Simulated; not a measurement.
The calculation's input:

```
crystal:
  lattice:
    - [1.5790003843, 0.9116362969, 6.16333]
    - [-1.5790003843, 0.9116362969, 6.16333]
    - [0.0, -1.8232725938, 6.16333]
  atoms:
    - { symbol: W, position: [0.0, 0.0, 0.0] }
    - { symbol: S, position: [0.7503, 0.7503, 0.7503] }
    - { symbol: S, position: [0.581, 0.581, 0.581] }
basis:
  ecutwfc: 420
kpoints:
  mp_grid: { grid: [12, 12, 12] }
hamiltonian:
  xc: pbesol
scf:
  occupations: { method: gaussian, width: 0.02 }
output:
  forces: true
  stress: true
  eigenvalues: true
  write_density: true
  write_potential: true
  elf: true
  volumetric_format: npy
relax:
  adjacent_minimum: "off"
  f_tol: 0.005
  max_steps: 80
  cell: { stress_tol: 0.05 }
```

Run with:

```sh
dft run input.yaml --threads 2 --pin off --max-ram 5120MiB --backend cpu --events-out ev --progress --plain --runs-dir out
```

Below, planes, directions and counts refer to the conventional cell (a = 3.15 Å, b = 3.15 Å, c = 19.11 Å, α = 90.00°, β = 90.00°, γ = 120.00°).

The fields are those of the run's last geometry, not of the input's.

Space group R3m.

The calculation used an electronic-structure code, DFT PBEsol, scalar-relativistic, plane waves, PAW.

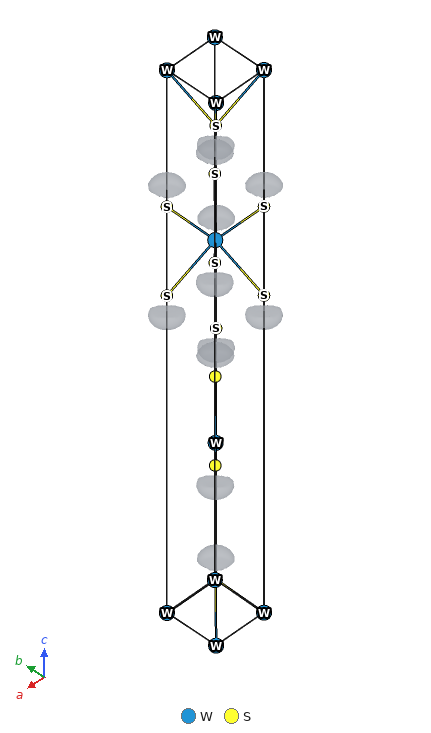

WS₂. Isosurface of the electron localisation function at 0.9 (grey), seen at an oblique angle. Only the valence region is drawn (cores and ρ < 0.01 e/Å³ removed). Sticks mark near contacts.

Core electrons are frozen (PAW), and the valence fields are smoothed inside the atomic spheres.

What do the ELF domains correspond to?

At this value the surface marks out six lobes on S, pointing away from the bonds (lone pairs), counted in one cell of 9 atoms. Any copies at cell faces, edges or corners count once. Profiles from the grid: W–S (2.40 Å): the ELF peaks at about 0.85 in the valence shell of S, 0.8 Å from its nucleus, and is about 0.50 at the midpoint.
